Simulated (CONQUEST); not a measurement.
# A series of single points on MoP

System: MoP (P-6m2, 4 atoms in the cell).
Method: Kohn-Sham DFT of a periodic cell, PBE, PseudoDojo NC PBE, no spin polarisation (CONQUEST 1.3).

The 7 runs differ only in the geometry, by an even scaling of the cell at fixed fractional positions. The structure derives from an entry of the Crystallography Open Database.

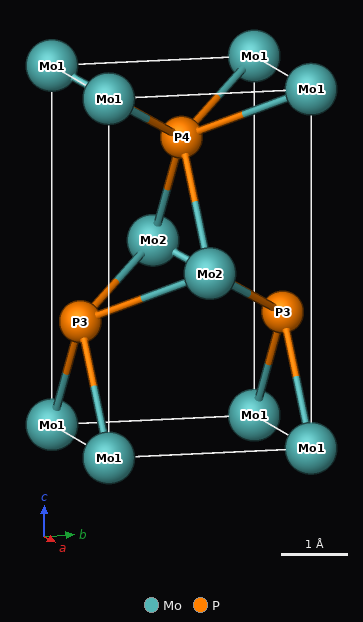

Figure 1. The structure of run 4 (ball-and-stick view of the cell of the calculation, seen slightly off an axis; atoms are numbered from 1 in the order of the input).

### Input of run 4
```
IO.Title MoP
IO.Coordinates coords.dat
IO.FractionalAtomicCoords T
IO.Iprint 2
IO.Iprint_init 1
General.NumberOfSpecies 2
General.PseudopotentialType hamann
AtomMove.TypeOfRun static
AtomMove.FullStress T
Grid.PointsAlongX 32
Grid.PointsAlongY 32
Grid.PointsAlongZ 60
DM.SolutionMethod diagon
Diag.MPMesh T
Diag.GammaCentred T
Diag.MPMeshX 8
Diag.MPMeshY 8
Diag.MPMeshZ 5
Diag.kT 0.00183747
minE.SCTolerance 1e-6
SC.MaxIters 100
IO.AtomChargeOutput T
%block ChemicalSpeciesLabel
1 95.940 Mo
2 30.970 P
%endblock
```

Command:
```bash
Conquest
```

Lattice vectors (Å) and fractional positions of run 4:
```
   3.191000    0.000000    0.000000
   0.000000    3.223000    0.000000
   0.000000    0.000000    5.582400
Mo  0.000000  0.000000  0.000000
Mo  0.000000  0.500000  0.500000
P   0.500000  0.000000  0.333333
P   0.500000  0.500000  0.833333
```

Run 6 has the same physical settings and fractional positions; its lattice vectors (Å) are:
```
   3.232992    0.000000    0.000000
   0.000000    3.265413    0.000000
   0.000000    0.000000    5.655861
```

### Results, with one run withheld

| run | volume per atom (Å³) | free energy per atom, from the lowest run given (meV) | pressure (GPa) |
| --- | --- | --- | --- |
| 1 | 13.492 | 84.59 | 23.84 |
| 2 | 13.779 | 47.58 | 17.53 |
| 3 | 14.066 | 21.78 | 11.32 |
| 4 | 14.353 | 6.46 | 6.00 |
| 5 | 14.640 | 0.00 | 1.22 |
| 6 | 14.927 | ? | ? |
| 7 | 15.214 | 10.92 | −6.92 |

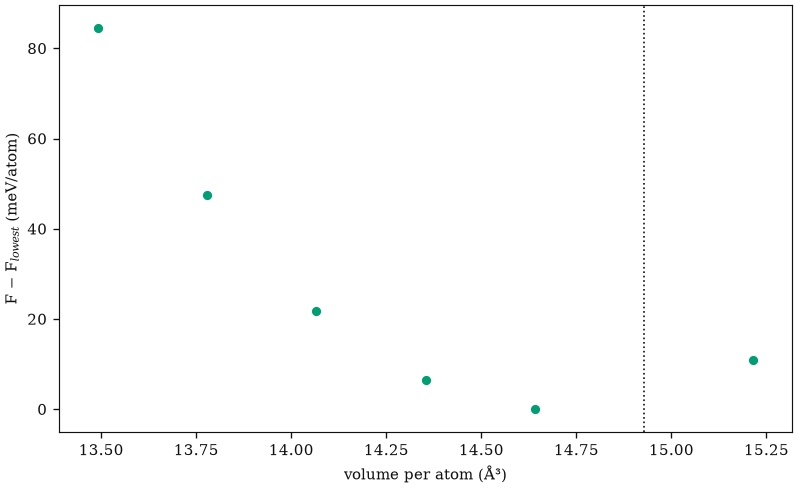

Figure 2. Free energy per atom of the runs given; the dotted line marks run 6.

Fit the runs given and predict run 6.

A cubic polynomial in V^(−2/3) (the Birch–Murnaghan form), fitted to the 6 runs given, misses them by at most 0.08 meV per atom. With x = V^(−2/3) − 0.17022 Å⁻², it reads F = 11.379 + 6314.9 x + 8.6319e+05 x² + 1.7273e+06 x³ (meV per atom). At run 6 it gives 1.82 meV per atom, and the run itself gives 1.86. The slope of the fit gives a pressure −dF/dV of −3.12 GPa there, and the run prints −3.11 GPa. The fit has its minimum at 14.716 Å³ per atom, where V d²F/dV² gives 226 GPa. Cell shape and fractional positions are held, so this is the stiffness under even scaling; the relaxed bulk modulus wasn't computed.

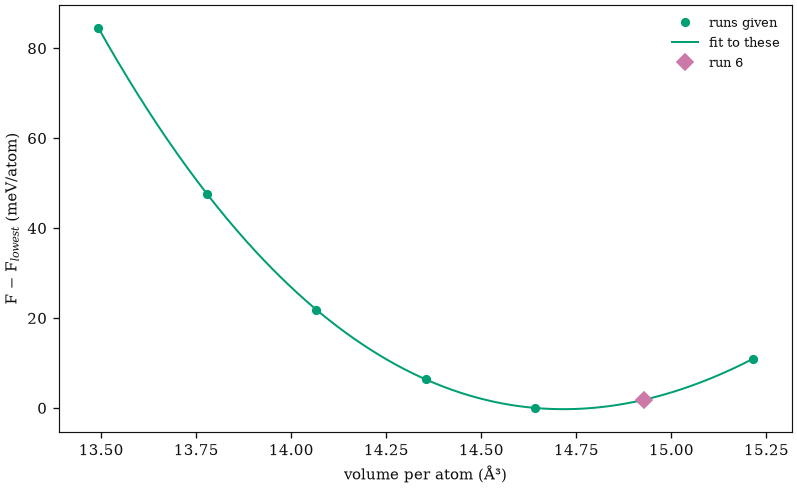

Figure 3. The fit and the withheld run.

### Some lines of the output (run 6)
```
[...]
          DFT Total Energy                 :      -154.334778010841831 Ha
          Free Energy (E-TS)               :      -154.466561712614862 Ha
          DFT Total Energy                 :      -154.463229088674780 Ha
          Free Energy (E-TS)               :      -154.465649901184605 Ha
          DFT Total Energy                 :      -154.464717640427637 Ha
          Free Energy (E-TS)               :      -154.465531465537566 Ha
          DFT Total Energy                 :      -154.464968875095366 Ha
          Free Energy (E-TS)               :      -154.465510595803408 Ha
          DFT Total Energy                 :      -154.465023222584477 Ha
          Free Energy (E-TS)               :      -154.465510065105775 Ha
          DFT Total Energy                 :      -154.465023559987003 Ha
      | Free Energy as E-TS      =      -154.465510065105775 Ha
      |* DFT total energy        =      -154.465023559987003 Ha
    force: Average pressure:     -3.10991348 GPa
```

Notes: With a small basis of atomic orbitals these values can differ much from converged plane-wave results.

Run times: 7 timed runs behind this (PBE equation of state) took 72 s to 1.9 min of wall time each (median 86 s), on one thread of Intel Xeon 6975P-C (Granite Rapids). The hosts were shared, so the times are rough.
